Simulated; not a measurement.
SiO2

The calculation's input:

```
crystal:
  lattice:
    - [-4.942285517, 4.942285517, 4.942285517]
    - [4.942285517, -4.942285517, 4.942285517]
    - [4.942285517, 4.942285517, -4.942285517]
  atoms:
    - { symbol: Si, position: [0.3137043853, 0.3137043853, 0.3137043853] }
    - { symbol: Si, position: [0.0, 0.3137043853, 0.0] }
    - { symbol: Si, position: [0.0, 0.0, 0.3137043853] }
    - { symbol: Si, position: [0.3137043853, 0.0, 0.0] }
    - { symbol: Si, position: [0.0, 0.0, 0.6862956147] }
    - { symbol: Si, position: [0.6862956147, 0.0, 0.0] }
    - { symbol: Si, position: [0.0, 0.6862956147, 0.0] }
    - { symbol: Si, position: [0.6862956147, 0.6862956147, 0.6862956147] }
    - { symbol: O, position: [0.5, 0.5, 0.5] }
    - { symbol: O, position: [0.0, 0.5, 0.0] }
    - { symbol: O, position: [0.0, 0.0, 0.5] }
    - { symbol: O, position: [0.5, 0.0, 0.0] }
    - { symbol: O, position: [0.1889056108, 0.1889056108, 0.3778112217] }
    - { symbol: O, position: [0.1889056108, 0.3778112217, 0.1889056108] }
    - { symbol: O, position: [0.8110943892, 0.0, 0.1889056108] }
    - { symbol: O, position: [0.0, 0.8110943892, 0.1889056108] }
    - { symbol: O, position: [0.3778112217, 0.1889056108, 0.1889056108] }
    - { symbol: O, position: [0.1889056108, 0.8110943892, 0.0] }
    - { symbol: O, position: [0.8110943892, 0.1889056108, 0.0] }
    - { symbol: O, position: [0.1889056108, 0.0, 0.8110943892] }
    - { symbol: O, position: [0.6221887783, 0.8110943892, 0.8110943892] }
    - { symbol: O, position: [0.8110943892, 0.6221887783, 0.8110943892] }
    - { symbol: O, position: [0.0, 0.1889056108, 0.8110943892] }
    - { symbol: O, position: [0.8110943892, 0.8110943892, 0.6221887783] }
basis:
  ecutwfc: 500
kpoints:
  mp_grid: { grid: [4, 4, 4] }
  band_path:
    path:
      - [[0.0, 0.0, 0.0], [0.5, -0.5, 0.5], [0.0, 0.0, 0.5], [0.0, 0.0, 0.0], [0.25, 0.25, 0.25], [0.5, -0.5, 0.5]]
      - [[0.25, 0.25, 0.25], [0.0, 0.0, 0.5]]
    npoints: 10
hamiltonian:
  xc: r2scan
scf:
  occupations: { method: gaussian, width: 0.02 }
  n_extra_bands: 60
output:
  forces: true
  stress: true
  eigenvalues: true
  populations: true
  dos: { projected: true, de: 0.02, nscf_kmesh: { grid: [6, 6, 6] } }
  bader: false
  write_density: true
  write_potential: true
  elf: true
  volumetric_format: npy
```

Command:

```sh
dft run input.yaml --threads 4 --pin off --max-ram 10240MiB --backend cpu --events-out ev --progress --plain --runs-dir out
```

Below, planes, directions and counts refer to the conventional cell (a = 9.88 Å, b = 9.88 Å, c = 9.88 Å, α = 90.00°, β = 90.00°, γ = 90.00°).

Space group Im-3m; a cell that goes back to a database of computed crystals (as listed there, or changed since), not necessarily the ambient phase.

Theory: DFT r2SCAN, scalar-relativistic, plane waves, PAW.

In a PAW calculation such maps are meaningful between the atoms, not at the nuclei.

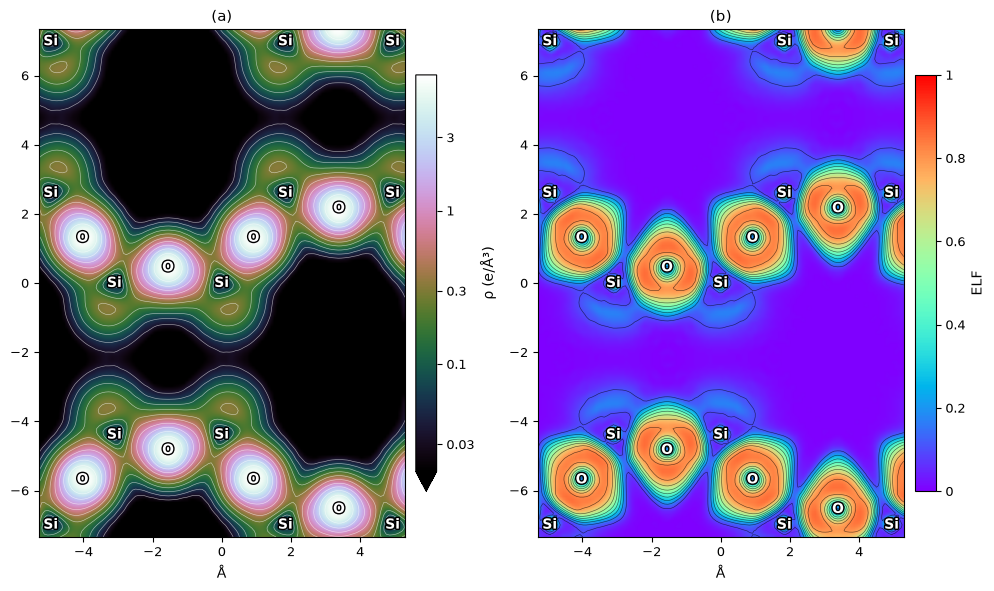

Figure 1. (a) valence pseudo-density; (b) ELF on the (110) plane of the conventional cell.

Q: What do the fields say about this system?

A:
- The plane passes through Si and O nuclei.
- Si–O (1.59 Å): ρ is about 1.3 e/Å³ halfway; the ELF peaks at about 0.85 between the atoms; a short, strongly polar bond.
- The density dies away to nearly zero in the voids.
- The ELF also peaks beside O, away from the bonds: lone-pair regions.

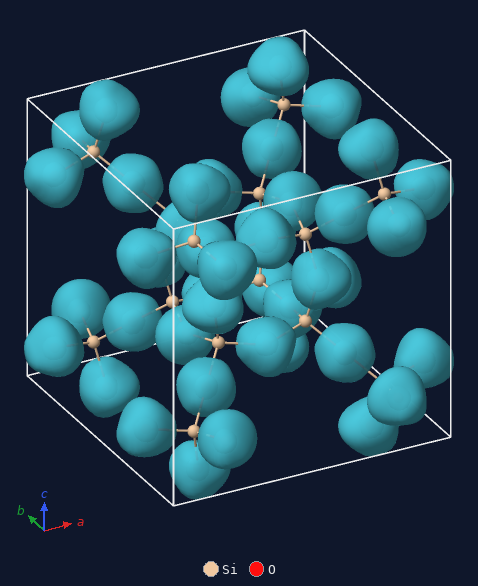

Figure 2. Isosurface of the ELF at 0.7 (cyan), seen at an oblique angle. Core shells and regions of very low density are left out. Sticks mark near contacts.

Q: Describe the localisation domains.

A: The surface consists of 32 regions on O in which the atom's valence shell and bonds are merged, counted in one cell of 48 atoms. Any copies at cell faces, edges or corners count once.

Q: Does the calculation make it a metal, or give it a gap?

A: It is gapped, with a Kohn–Sham gap of 6.3 eV on the k-point mesh, an upper bound to the gap of this method.

Run time: the r2SCAN single point behind this (24 atoms in its input) needed 2.8 min of wall time on 4 threads of Intel Xeon at 2.5 GHz (Skylake/Cascade Lake), with a peak memory of 3.9 GiB. The host was shared, and the program was a development build.
